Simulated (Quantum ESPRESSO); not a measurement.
## ZnAu: 7 runs along one coordinate

System: ZnAu (Pm-3m, 2 atoms in the cell).
Method: Kohn-Sham DFT of a periodic cell, PBE, SSSP 1.3 efficiency PBE, no spin polarisation (Quantum ESPRESSO 7.5).

The 7 runs differ only in the geometry, by an even scaling of the cell at fixed fractional positions. The structure derives from an entry of the Crystallography Open Database.

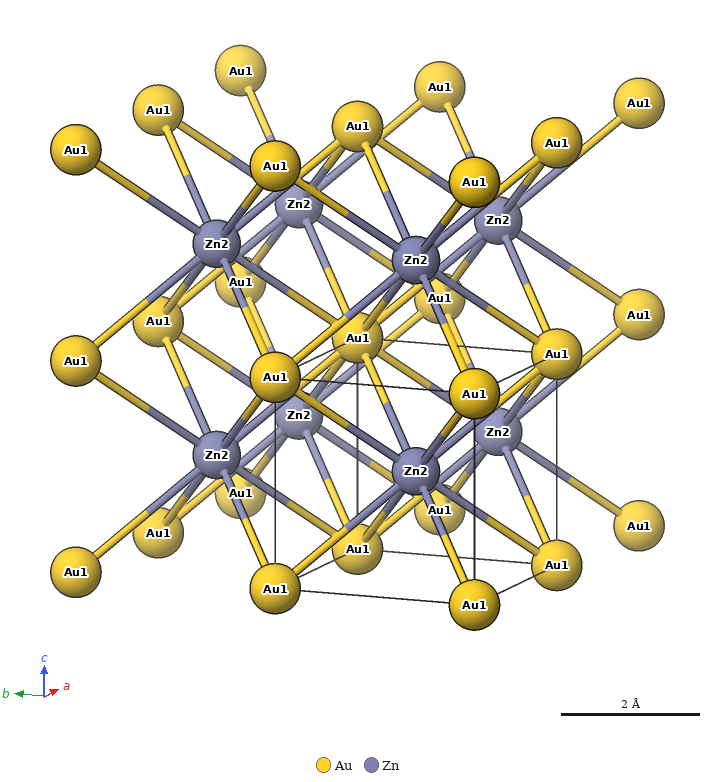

Figure 1. The structure of run 4 (ball-and-stick view of the cell of the calculation, repeated 2 × 2 × 2, seen at an oblique angle; atoms are numbered from 1 in the order of the input).

### Input of run 4
```
&CONTROL
  calculation = 'scf'
  prefix = 'pwscf'
  outdir = './tmp'
  pseudo_dir = './pseudo'
  tprnfor = .true.
  tstress = .true.
  disk_io = 'nowf'
/
&SYSTEM
  ibrav = 0
  nat = 2
  ntyp = 2
  ecutwfc = 60
  ecutrho = 440
  nbnd = 28
  occupations = 'smearing'
  smearing = 'fd'
  degauss = 0.00367493
/
&ELECTRONS
  conv_thr = 4d-10
  electron_maxstep = 120
  mixing_beta = 0.5
/
ATOMIC_SPECIES
Au   196.9666 Au_ONCV_PBE-1.0.oncvpsp.upf
Zn    65.3800 Zn_pbe_v1.uspp.F.UPF
CELL_PARAMETERS angstrom
   3.1470000000    0.0000000000    0.0000000000
   0.0000000000    3.1470000000    0.0000000000
   0.0000000000    0.0000000000    3.1470000000
ATOMIC_POSITIONS crystal
Au     0.0000000000    0.0000000000    0.0000000000
Zn     0.5000000000    0.5000000000    0.5000000000
K_POINTS automatic
8 8 8 0 0 0
```

Command:
```bash
OMP_NUM_THREADS=1 pw.x -in pw.in > pw.out
```

Run 6 differs from it as follows:
```diff
-   3.1470000000    0.0000000000    0.0000000000
-   0.0000000000    3.1470000000    0.0000000000
-   0.0000000000    0.0000000000    3.1470000000
+   3.1884126438    0.0000000000    0.0000000000
+   0.0000000000    3.1884126438    0.0000000000
+   0.0000000000    0.0000000000    3.1884126438
```

### Results, with one run withheld

| run | volume per atom (Å³) | free energy per atom, from the lowest run given (meV) | pressure (GPa) |
| --- | --- | --- | --- |
| 1 | 14.648 | 62.86 | 15.13 |
| 2 | 14.960 | 37.23 | 11.22 |
| 3 | 15.272 | 18.75 | 7.73 |
| 4 | 15.583 | 6.59 | 4.69 |
| 5 | 15.895 | 0.00 | 2.01 |
| 6 | 16.207 | ? | ? |
| 7 | 16.518 | 1.02 | −2.44 |

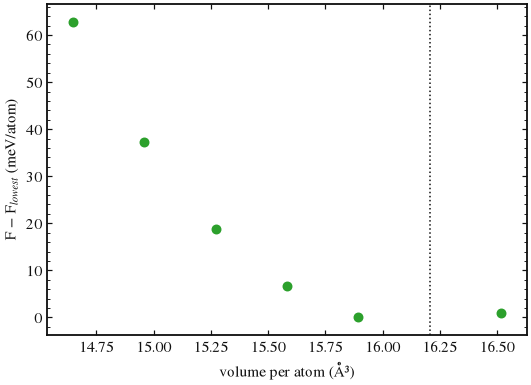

Figure 2. Free energy per atom of the runs given; the dotted line marks run 6.

Estimate the energy of run 6 from the others.

A cubic polynomial in V^(−2/3) (the Birch–Murnaghan form), fitted to the 6 runs given, misses them by at most 0.01 meV per atom. With x = V^(−2/3) − 0.16114 Å⁻², it reads F = 10.72 + 5326.5 x + 5.8175e+05 x² + 2.396e+06 x³ (meV per atom). At run 6 it gives −1.67 meV per atom, and the run itself gives −1.66. The slope of the fit gives a pressure −dF/dV of −0.31 GPa there, and the run prints −0.35 GPa. The fit has its minimum at 16.164 Å³ per atom, where V d²F/dV² gives 118 GPa: the bulk modulus at this level, since symmetry fixes the shape and the positions.

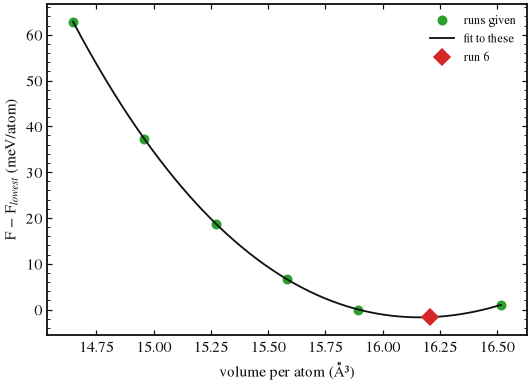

Figure 3. The fit and the withheld run.

### Some lines of the output (run 6)
```
[...]
     unit-cell volume          =     218.7360 (a.u.)^3
     number of k points=    35  Fermi-Dirac smearing, width (Ry)=  0.0037
     total energy              =    -736.23281270 Ry
     total energy              =    -736.25238229 Ry
     total energy              =    -736.26029172 Ry
     total energy              =    -736.26039797 Ry
     total energy              =    -736.26040817 Ry
     total energy              =    -736.26040873 Ry
     total energy              =    -736.26040874 Ry
     the Fermi energy is    17.2536 ev
!    total energy              =    -736.26040874 Ry
     The total energy is F=E-TS. E is the sum of the following terms:
     Computing stress (Cartesian axis) and pressure
          total   stress  (Ry/bohr**3)                   (kbar)     P=       -3.51
```

Notes: Spin–orbit coupling is left out, which matters for Au.

Time and hardware: 7 timed runs behind this (PBE single point; inputs of 2 atoms) needed 26 to 28 s of wall time each (median 27 s), on one thread of Arm Neoverse V1. The hosts were shared, so the times are rough.
